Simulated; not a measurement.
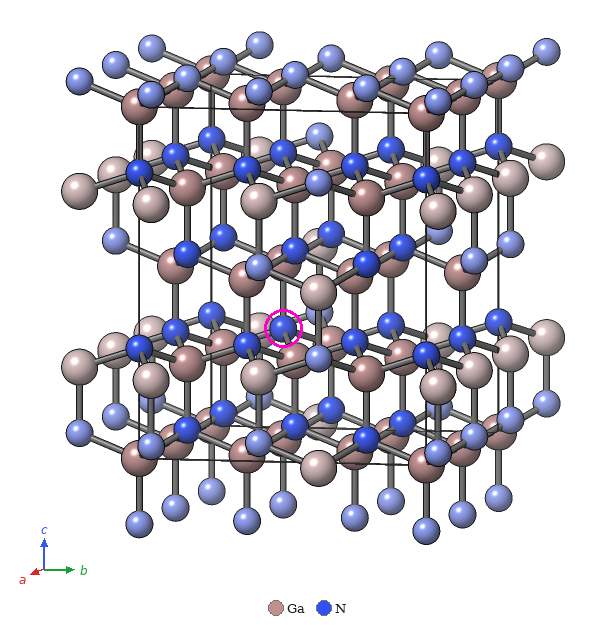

An orthographic ball-and-stick view of the structure, slightly off an axis. One cell (the run's own, in a reduced setting) is outlined, and atoms on its boundary appear in each equivalent place. Bonds that leave the box are completed with the atoms at their other ends, in fainter colours.

The composition is Ga$_{23}$N$_{24}$.

What is the coordination of Ga?

Each Ga has four N in a tetrahedral arrangement.

Look at the ringed atom: what is it and what does it bond to?

It is a nitrogen atom, bonded to four Ga in a tetrahedral arrangement.

What kind of network do the bonds form?

The bonds build a three-dimensional framework.

The initial geometry was a structure as deposited in the Crystallography Open Database, repeated into a supercell with a point defect put in. Earlier steps of the study, as a rule a relaxation of our own, may have changed the cell and positions, so they can lie some per cent off the listed ones. A calculation with the program used it as input.

At this level of theory the run's own cell isn't at rest (force components up to 2.4 eV/Å), so its distances can differ from those at equilibrium, the more so the softer the solid.

Run time: the run behind this (47 atoms in its input) took 60 s of wall time on 4 threads of Intel Xeon Platinum 8581C (Emerald Rapids), with a peak memory of 3.5 GiB. Command: `dft run input.yaml --threads 4 --pin off --max-ram 8192MiB --backend cpu --events-out ev --progress --plain --runs-dir out`. The host was shared, and the program was a development build.
